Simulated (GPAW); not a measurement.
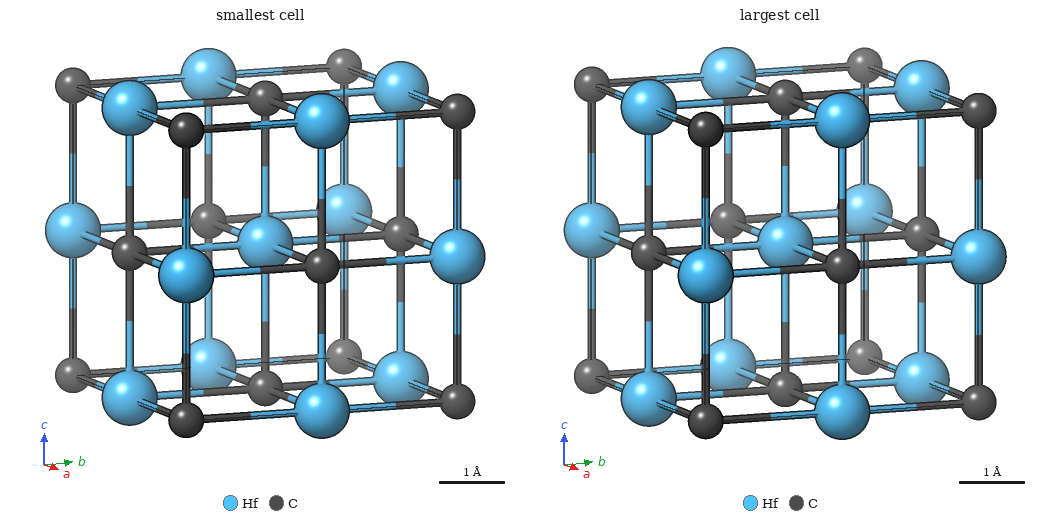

HfC, rock salt (NaCl type), space group Fm-3m (No. 225), relaxed (cell and atoms, zero pressure) with five choices of dispersion term on top of PBEsol; the smallest and the largest of the relaxed conventional cells are drawn to one scale (sticks follow a distance rule). The start was a structure as deposited in the Crystallography Open Database.

Alike in all runs: GPAW 26.7.0; functional PBEsol; potentials PAW data sets generated in the run's folder for this functional; cutoff 800 eV; k mesh 10 × 10 × 10 on the run's cell of 2 atoms; occupations fermi-dirac, width 0.05 eV; no spin polarisation; no spin-orbit coupling. All runs are metallic.

| level | volume (Å³/atom) | a (Å) |
| --- | --- | --- |
| D3(BJ)-ATM | 12.09 | 4.590 |
| D3(BJ) | ? | ? |
| none | 12.29 | 4.616 |
| D4 | 12.19 | 4.603 |
| D3 | 12.12 | 4.594 |

**What does D3(BJ) give?**

Volume 12.06 Å³/atom; a 4.587 Å. That is the smallest volume of all.

**Order the levels by the relaxed volume, smallest first.**

D3(BJ) (12.06 Å³/atom), D3(BJ)-ATM (12.09 Å³/atom), D3 (12.12 Å³/atom), D4 (12.19 Å³/atom), none (12.29 Å³/atom). Rows within a few tenths of a per cent can't be told apart.

Caveat: the grids may change between steps; pairwise dispersion terms can overbind metals strongly; spin-orbit coupling is left out, which matters for Hf, if less for volumes and forces than for levels.

Run times: 5 timed runs behind this (inputs of 2 atoms) took 63 s to 3 min of wall time each (median 89 s), on one thread of Intel Xeon Platinum 8375C (Ice Lake). Among them: PBEsol cell relaxation, 63 s; PBEsol+D3 cell relaxation, 89 s; PBEsol+D3(BJ) cell relaxation, 1.9 min; PBEsol+D4 cell relaxation, 3 min. This isn't a like-for-like benchmark. The hosts were shared with other jobs, which can slow a run.
